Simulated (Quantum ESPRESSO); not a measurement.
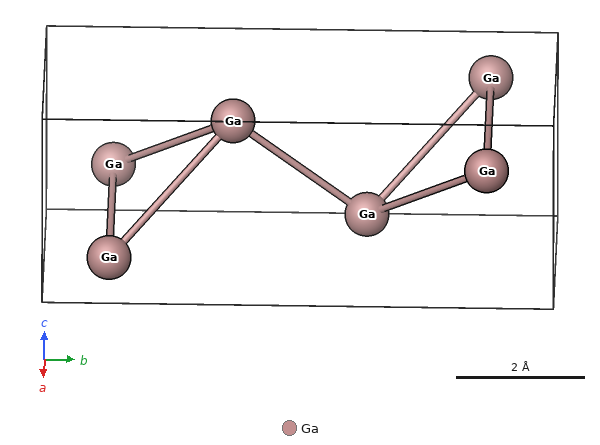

Figure 1. The structure (ball-and-stick view of the cell 2 times as large as that of the calculation, set on its symmetry axes, seen at an oblique angle). An atom can appear more than once, as a periodic image. Near neighbours in the periodic cell (some may lie outside the picture): Ga has 8 Ga at 2.69 to 2.92 Å.

## Electronic-structure run of Ga

The run: band-structure run of Ga (2 atoms in the cell). Method and program: Kohn-Sham DFT of a periodic cell, PBEsol, GBRV 1.5 PBEsol, no spin polarisation (Quantum ESPRESSO 7.5).

The structure derives from an entry of the Crystallography Open Database.

**The program's output**
```
This program is part of the open-source Quantum ESPRESSO suite
     for quantum simulation of materials; please cite
         "P. Giannozzi et al., J. Phys.:Condens. Matter 21 395502 (2009);
         "P. Giannozzi et al., J. Phys.:Condens. Matter 29 465901 (2017);
         "P. Giannozzi et al., J. Chem. Phys. 152 154105 (2020);
          URL
     in publications or presentations arising from this work. More details at

     Message from routine setup:
     using ibrav=0 with symmetry is DISCOURAGED, use correct ibrav instead

     K-points division:     npool     =       2
     Subspace diagonalization in iterative solution of the eigenvalue problem:
     a serial algorithm will be used

     G-vector sticks info
     --------------------
     sticks:   dense  smooth     PW     G-vecs:    dense   smooth      PW
     Sum        1419     709    251                40089    14163    2885

     Using Slab Decomposition

     bravais-lattice index     =            0
     lattice parameter (alat)  =       8.0000  a.u.
     unit-cell volume          =     250.2716 (a.u.)^3
     number of atoms/cell      =            2
     number of atomic types    =            1
     number of electrons       =        38.00
     number of Kohn-Sham states=           27
     kinetic-energy cutoff     =      56.0000  Ry
     charge density cutoff     =     448.0000  Ry
     scf convergence threshold =      4.0E-10
     mixing beta               =       0.5000
     number of iterations used =            8  plain     mixing
     Exchange-correlation= SLA  PW   PSX  PSC
                           (   1   4  10   8   0   0   0)

     celldm(1)=   8.000000  celldm(2)=   0.000000  celldm(3)=   0.000000
     celldm(4)=   0.000000  celldm(5)=   0.000000  celldm(6)=   0.000000

     crystal axes: (cart. coord. in units of alat)
               a(1) = (   0.326686  -0.951123   0.000000 )
               a(2) = (   0.326686   0.951123   0.000000 )
               a(3) = (  -0.027743   0.000000   0.786582 )

     reciprocal axes: (cart. coord. in units 2 pi/alat)
               b(1) = (  1.530520 -0.525694  0.053982 )
               b(2) = (  1.530520  0.525694  0.053982 )
               b(3) = ( -0.000000  0.000000  1.271324 )

     PseudoPot. # 1 for Ga read from file:
     ga_pbesol_v1.4.uspp.F.UPF
     Pseudo is Ultrasoft + core correction, Zval = 19.0
     Generated by new atomic code, or converted to UPF format
     Using radial grid of  871 points,  6 beta functions with:
                l(1) =   0
                l(2) =   0
                l(3) =   1
                l(4) =   1
                l(5) =   2
                l(6) =   2
     Q(r) pseudized with  8 coefficients,  rinner =    1.250   1.250   1.250
                                                       1.250   1.250

     atomic species   valence    mass     pseudopotential
     Ga               19.00    69.72300     Ga( 1.00)

      4 Sym. Ops., with inversion, found ( 2 have fractional translation)

   Cartesian axes

     site n.     atom                  positions (alat units)
         1        Ga     tau(   1) = (   0.3058792   0.7019286   0.5899364  )
         2        Ga     tau(   2) = (   0.3197507  -0.7019286   0.1966455  )

     number of k points=   227  Fermi-Dirac smearing, width (Ry)=  0.0037

     Number of k-points >= 100: set verbosity='high' to print them.

     Dense  grid:    40089 G-vectors     FFT dimensions: (  60,  60,  48)

     Smooth grid:    14163 G-vectors     FFT dimensions: (  40,  40,  30)

     Check: negative core charge=   -0.000001

     Initial potential from superposition of free atoms

     starting charge      36.0000, renormalised to      38.0000
     Starting wfcs are   24 randomized atomic wfcs +    3 random wfcs

     Self-consistent Calculation

     iteration #  1     ecut=    56.00 Ry     beta= 0.50
     Davidson diagonalization with overlap
     ethr =  1.00E-02,  avg # of iterations =  5.9

     total energy              =    -820.77481305 Ry
     estimated scf accuracy    <      18.80190228 Ry

     iteration #  2     ecut=    56.00 Ry     beta= 0.50
     Davidson diagonalization with overlap
     ethr =  1.00E-02,  avg # of iterations =  2.5

     total energy              =    -829.76954990 Ry
     estimated scf accuracy    <       4.68846940 Ry

     iteration #  3     ecut=    56.00 Ry     beta= 0.50
     Davidson diagonalization with overlap
     ethr =  1.00E-02,  avg # of iterations =  2.0

     total energy              =    -829.84452935 Ry
     estimated scf accuracy    <       0.55003563 Ry

     iteration #  4     ecut=    56.00 Ry     beta= 0.50
     Davidson diagonalization with overlap
     ethr =  1.45E-03,  avg # of iterations =  2.0

     total energy              =    -829.98463197 Ry
     estimated scf accuracy    <       0.00328736 Ry

     iteration #  5     ecut=    56.00 Ry     beta= 0.50
     Davidson diagonalization with overlap
     ethr =  8.65E-06,  avg # of iterations =  4.7

     total energy              =    -829.98569648 Ry
     estimated scf accuracy    <       0.00324294 Ry

     iteration #  6     ecut=    56.00 Ry     beta= 0.50
     Davidson diagonalization with overlap
     ethr =  8.53E-06,  avg # of iterations =  2.0

     total energy              =    -829.98616577 Ry
     estimated scf accuracy    <       0.00006987 Ry

     iteration #  7     ecut=    56.00 Ry     beta= 0.50
     Davidson diagonalization with overlap
     ethr =  1.84E-07,  avg # of iterations =  3.9

     total energy              =    -829.98620032 Ry
     estimated scf accuracy    <       0.00002241 Ry

     iteration #  8     ecut=    56.00 Ry     beta= 0.50
     Davidson diagonalization with overlap
     ethr =  5.90E-08,  avg # of iterations =  2.0

     total energy              =    -829.98620529 Ry
     estimated scf accuracy    <       0.00000002 Ry

     iteration #  9     ecut=    56.00 Ry     beta= 0.50
     Davidson diagonalization with overlap
     ethr =  4.88E-11,  avg # of iterations =  4.4

     total energy              =    -829.98620539 Ry
     estimated scf accuracy    <       0.00000003 Ry

     iteration # 10     ecut=    56.00 Ry     beta= 0.50
     Davidson diagonalization with overlap
     ethr =  4.88E-11,  avg # of iterations =  2.0

     total energy              =    -829.98620540 Ry
     estimated scf accuracy    <          1.3E-09 Ry

     iteration # 11     ecut=    56.00 Ry     beta= 0.50
     Davidson diagonalization with overlap
     ethr =  3.30E-12,  avg # of iterations =  2.9

     End of self-consistent calculation

     Number of k-points >= 100: set verbosity='high' to print the bands.

     the Fermi energy is    11.1712 ev

!    total energy              =    -829.98620540 Ry
     estimated scf accuracy    <          5.1E-11 Ry
     smearing contrib. (-TS)   =      -0.00042519 Ry
     internal energy E=F+TS    =    -829.98578021 Ry

     The total energy is F=E-TS. E is the sum of the following terms:
     one-electron contribution =    -673.03975240 Ry
     hartree contribution      =     351.93779494 Ry
     xc contribution           =     -95.94265077 Ry
     ewald contribution        =    -412.94117198 Ry

     convergence has been achieved in  11 iterations

     Forces acting on atoms (cartesian axes, Ry/au):

     atom    1 type  1   force =     0.00000000   -0.00758663   -0.00000000
     atom    2 type  1   force =    -0.00000000    0.00758663    0.00000000

     Total force =     0.010729     Total SCF correction =     0.000005

     Computing stress (Cartesian axis) and pressure

          total   stress  (Ry/bohr**3)                   (kbar)     P=      -19.45
  -0.00008845   0.00000000   0.00002861          -13.01        0.00        4.21
  -0.00000000  -0.00012212  -0.00000000           -0.00      -17.96       -0.00
   0.00002861   0.00000000  -0.00018615            4.21        0.00      -27.38

=------------------------------------------------------------------------------=
   JOB DONE.
=------------------------------------------------------------------------------=
```

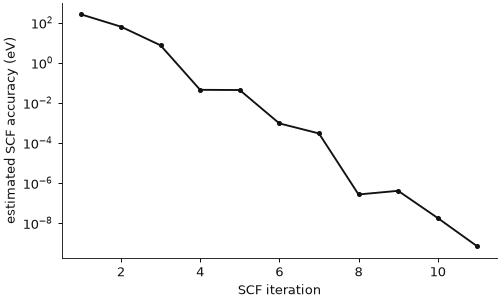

Figure 2. Convergence of the self-consistent field: estimated SCF accuracy against the iteration. The field takes 11 iterations in all.

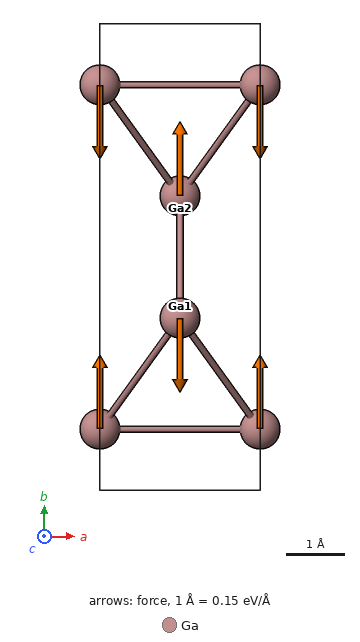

Figure 3. Forces on the atoms as orange arrows (ball-and-stick view of the cell 2 times as large as that of the calculation, set on its symmetry axes, along the c axis; atoms are numbered from 1 in the order of the input). The largest act on Ga1, Ga2 (0.20 eV/Å). The geometry is not a stationary point of this energy.

This output came from the following input.

**The input**
```
&CONTROL
  calculation = 'scf'
  prefix = 'pwscf'
  outdir = './tmp'
  pseudo_dir = './pseudo'
  tprnfor = .true.
  tstress = .true.
  disk_io = 'low'
/
&SYSTEM
  ibrav = 0
  celldm(1) = 8
  nat = 2
  ntyp = 1
  ecutwfc = 56
  ecutrho = 448
  nbnd = 27
  occupations = 'smearing'
  smearing = 'fd'
  degauss = 0.00367493
/
&ELECTRONS
  conv_thr = 4d-10
  electron_maxstep = 120
  mixing_beta = 0.5
/
ATOMIC_SPECIES
Ga    69.7230 ga_pbesol_v1.4.uspp.F.UPF
CELL_PARAMETERS alat
  0.3266864037947  -0.9511227801007   0.0000000000000
  0.3266864037947   0.9511227801007   0.0000000000000
 -0.0277429498994   0.0000000000000   0.7865818323690
ATOMIC_POSITIONS crystal
Ga     0.1310000000    0.8690000000    0.7500000000
Ga     0.8690000000    0.1310000000    0.2500000000
K_POINTS automatic
10 10 8 0 0 0
```

**File bands.in**
```
&CONTROL
  calculation = 'bands'
  prefix = 'pwscf'
  outdir = './tmp'
  pseudo_dir = './pseudo'
  disk_io = 'low'
  verbosity = 'high'
/
&SYSTEM
  ibrav = 0
  celldm(1) = 8
  nat = 2
  ntyp = 1
  ecutwfc = 56
  ecutrho = 448
  nbnd = 27
  occupations = 'smearing'
  smearing = 'fd'
  degauss = 0.00367493
/
&ELECTRONS
  conv_thr = 1d-08
  electron_maxstep = 120
  mixing_beta = 0.5
  diago_full_acc = .true.
  startingwfc = 'random'
/
ATOMIC_SPECIES
Ga    69.7230 ga_pbesol_v1.4.uspp.F.UPF
CELL_PARAMETERS alat
  0.3266864037947  -0.9511227801007   0.0000000000000
  0.3266864037947   0.9511227801007   0.0000000000000
 -0.0277429498994   0.0000000000000   0.7865818323690
ATOMIC_POSITIONS crystal
Ga     0.1310000000    0.8690000000    0.7500000000
Ga     0.8690000000    0.1310000000    0.2500000000
K_POINTS crystal
60
 0.0000000000  0.0000000000  0.0000000000 1
-0.0465822800 -0.0465822800  0.0004174450 1
-0.0931645600 -0.0931645600  0.0008348900 1
-0.1397468399 -0.1397468399  0.0012523351 1
-0.1863291199 -0.1863291199  0.0016697801 1
-0.2329113999 -0.2329113999  0.0020872251 1
-0.2794936799 -0.2794936799  0.0025046701 1
-0.2812470044 -0.2812470044  0.1223459248 1
-0.2830003289 -0.2830003289  0.2421871794 1
-0.2847536533 -0.2847536533  0.3620284340 1
-0.2865069778 -0.2865069778  0.4818696886 1
-0.2724803819 -0.2724803819  0.5231396517 1
-0.2270669849 -0.2270669849  0.5192830430 1
-0.1816535879 -0.1816535879  0.5154264344 1
-0.1362401910 -0.1362401910  0.5115698258 1
-0.0908267940 -0.0908267940  0.5077132172 1
-0.0454133970 -0.0454133970  0.5038566086 1
 0.0000000000  0.0000000000  0.5000000000 1
-0.1250000000  0.1250000000  0.5000000000 1
-0.2500000000  0.2500000000  0.5000000000 1
-0.3750000000  0.3750000000  0.5000000000 1
-0.5000000000  0.5000000000  0.5000000000 1
-0.5426986044  0.4573013956  0.5036260623 1
-0.5853972089  0.4146027911  0.5072521245 1
-0.6280958133  0.3719041867  0.5108781868 1
-0.6707944177  0.3292055823  0.5145042491 1
-0.7134930222  0.2865069778  0.5181303114 1
-0.7275196181  0.2724803819  0.4768603483 1
-0.7261169585  0.2738830415  0.3809873446 1
-0.7247142989  0.2752857011  0.2851143409 1
-0.7233116393  0.2766883607  0.1892413373 1
-0.7219089797  0.2780910203  0.0933683336 1
-0.7205063201  0.2794936799 -0.0025046701 1
-0.6764050561  0.3235949439 -0.0020037361 1
-0.6323037921  0.3676962079 -0.0015028021 1
-0.5882025281  0.4117974719 -0.0010018681 1
-0.5441012640  0.4558987360 -0.0005009340 1
-0.5000000000  0.5000000000  0.0000000000 1
-0.3750000000  0.3750000000  0.0000000000 1
-0.2500000000  0.2500000000  0.0000000000 1
-0.1250000000  0.1250000000  0.0000000000 1
 0.0000000000  0.0000000000  0.0000000000 1
-0.0714285714  0.0000000000  0.0000000000 1
-0.1428571429  0.0000000000  0.0000000000 1
-0.2142857143  0.0000000000  0.0000000000 1
-0.2857142857  0.0000000000  0.0000000000 1
-0.3571428571  0.0000000000  0.0000000000 1
-0.4285714286  0.0000000000  0.0000000000 1
-0.5000000000  0.0000000000  0.0000000000 1
-0.5000000000  0.0000000000  0.5000000000 1
-0.4500000000  0.0000000000  0.4500000000 1
-0.4000000000  0.0000000000  0.4000000000 1
-0.3500000000  0.0000000000  0.3500000000 1
-0.3000000000  0.0000000000  0.3000000000 1
-0.2500000000  0.0000000000  0.2500000000 1
-0.2000000000  0.0000000000  0.2000000000 1
-0.1500000000  0.0000000000  0.1500000000 1
-0.1000000000  0.0000000000  0.1000000000 1
-0.0500000000  0.0000000000  0.0500000000 1
 0.0000000000  0.0000000000  0.0000000000 1
```

Launched with:
```bash
OMP_NUM_THREADS=1 mpirun -n 2 pw.x -nk 2 -in pw.in > pw.out
OMP_NUM_THREADS=1 mpirun -n 2 pw.x -nk 2 -in bands.in > bands.out
```

**Results in brief**

```json
{"quantity": "outcome", "value": "converged"}
{"quantity": "space group (tolerance 0.01 Å)", "value": "C2/c (15)"}
{"quantity": "electrons treated", "value": "38"}
{"quantity": "free energy", "value": "−11292.5376 eV"}
{"quantity": "Fermi energy", "value": "11.171 eV"}
{"quantity": "gap on the k-point mesh", "value": "none (metallic)"}
{"quantity": "pressure", "value": "−1.95 GPa"}
{"quantity": "largest force (length of the vector)", "value": "0.195 eV/Å"}
{"quantity": "hardware", "value": "2 threads of Arm Neoverse V2, 24 GiB of memory available, shared host"}
{"quantity": "wall time", "value": "2.2 min (CPU time 4.4 min)"}
{"quantity": "peak memory", "value": "0.4 GiB"}
```
